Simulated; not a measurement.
MnAs: single-point calculation (part 4 of 4)

MnAs (Pnma, 8 atoms in the cell); DFT, PBE, PAW, plane waves, scalar-relativistic; cutoff 420 eV, 3×4×2 k-mesh, Fermi–Dirac smearing of 0.03 eV, non-collinear spins. The structure derives from an entry of the Crystallography Open Database. It belongs to a series of runs on one base structure; here: flat spiral with wave vector (1 0 1) of the cell.

Geometry of the input (Å; fractional positions):
```
5.4950  0.0000  0.0000
0.0000  3.4140  0.0000
0.0000  0.0000  6.1030
Mn 0.0150  0.2500  0.2000
Mn 0.4850  0.7500  0.7000
Mn 0.5150  0.2500  0.3000
Mn 0.9850  0.7500  0.8000
As 0.2000  0.2500  0.5700
As 0.3000  0.7500  0.0700
As 0.7000  0.2500  0.9300
As 0.8000  0.7500  0.4300
```

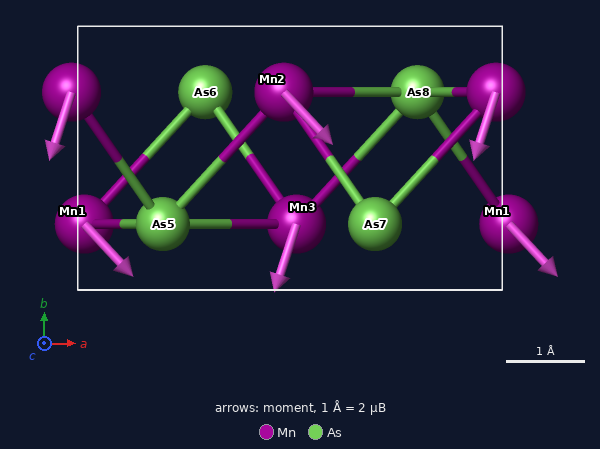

*Magnetic moments of the sites as pink arrows (ball-and-stick view of the cell of the calculation, along the c axis; atoms are numbered from 1 in the order of the input); small moments hardly show.*

Site moments: all 4 Mn atoms (1.87 μB); all 4 As atoms (0.09 μB). They are counted near the atoms and needn't add up to the moment of the cell.

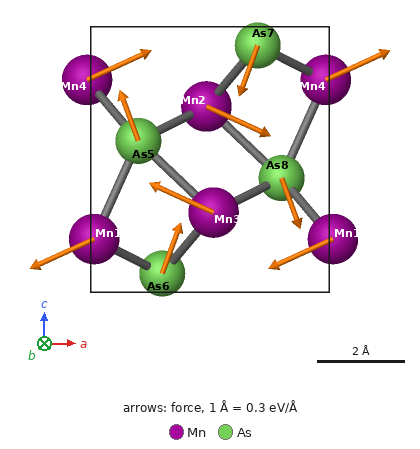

*Forces on the atoms as orange arrows (ball-and-stick view of the cell of the calculation, along the b axis; atoms are numbered from 1 in the order of the input).*

The largest act on all 4 Mn atoms (0.49 eV/Å); all 4 As atoms (0.38 eV/Å). 

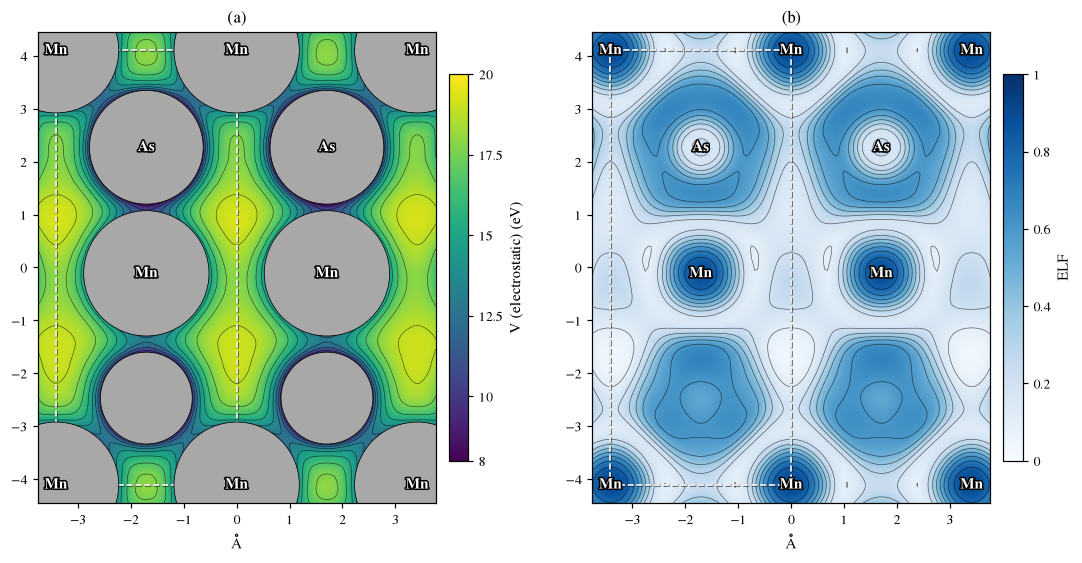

*(a) electrostatic potential (local pseudopotential plus Hartree) felt by an electron; (b) ELF on the (101) plane of the calculation cell. Grey discs, where drawn, cover atomic cores.*

Atoms in the plane: Mn and As. Mn–As (2.39 Å): the ELF is about 0.40 at the midpoint; no shared pair; the contact is polar. Mn–As (2.51 Å): the ELF is about 0.50 at the midpoint (a polar contact without a shared pair, in a metal). The strong features right at Mn lie inside the PAW spheres (semicore, d or f shells) and say nothing about bonding. Outside the cores the potential energy rises away from the atoms and is highest about 1.9 Å from the nearest atoms; outside the discs it spans about 11 eV, and its zero is arbitrary. The fields are those of the smooth PAW valence density.

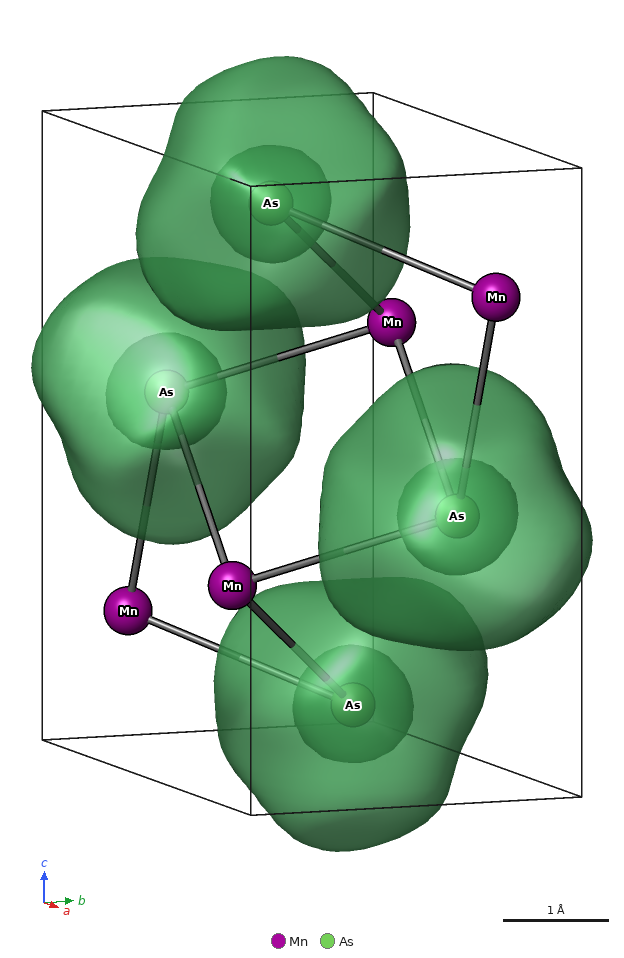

*Isosurface of the ELF at 0.45 (green), seen slightly off an axis. Core shells and regions of very low density are left out. Sticks mark near contacts. The outline is the calculation cell.*

Values along some short contacts: Mn–As (2.39 Å): the ELF is about 0.40 at the midpoint; no shared pair; the contact is polar. Mn–As (2.45 Å): the ELF is about 0.45 at the midpoint (no shared pair; the contact is polar).

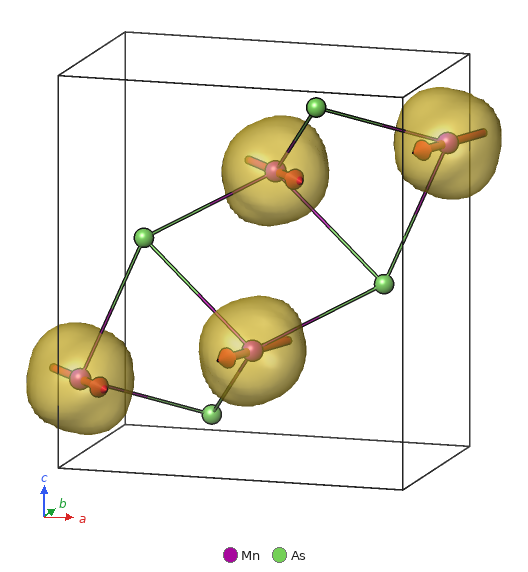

*Isosurface of the size of the magnetisation density at 0.15 e/Å³ (yellow), with the spin moments of the magnetic sites as arrows; seen slightly off an axis. The outline is the calculation cell.*

Spin moments: Mn 1.9 μB. They are not collinear: the angles between them are about 0° and 60°, and a net moment remains.

Results in brief:

```json
{"quantity": "outcome", "value": "converged"}
{"quantity": "space group (tolerance 0.01 Å)", "value": "Pnma (62)"}
{"quantity": "electrons treated", "value": "120"}
{"quantity": "free energy", "value": "−35021.7557 eV"}
{"quantity": "Fermi energy", "value": "16.210 eV"}
{"quantity": "net moment of the cell", "value": "6.17 μB"}
{"quantity": "integrated absolute moment", "value": "8.74 μB"}
{"quantity": "pressure", "value": "0.11 GPa"}
{"quantity": "largest force (length of the vector)", "value": "0.492 eV/Å"}
{"quantity": "wall time", "value": "74 s (CPU time 4.8 min)"}
{"quantity": "peak memory", "value": "1.2 GiB"}
```

Remarks:

The k-point mesh may be coarse for a cell of this size, so the results may not be converged.

Hardware used: 4 threads of Arm Neoverse V2. The host was shared with other jobs. The program was a development build.
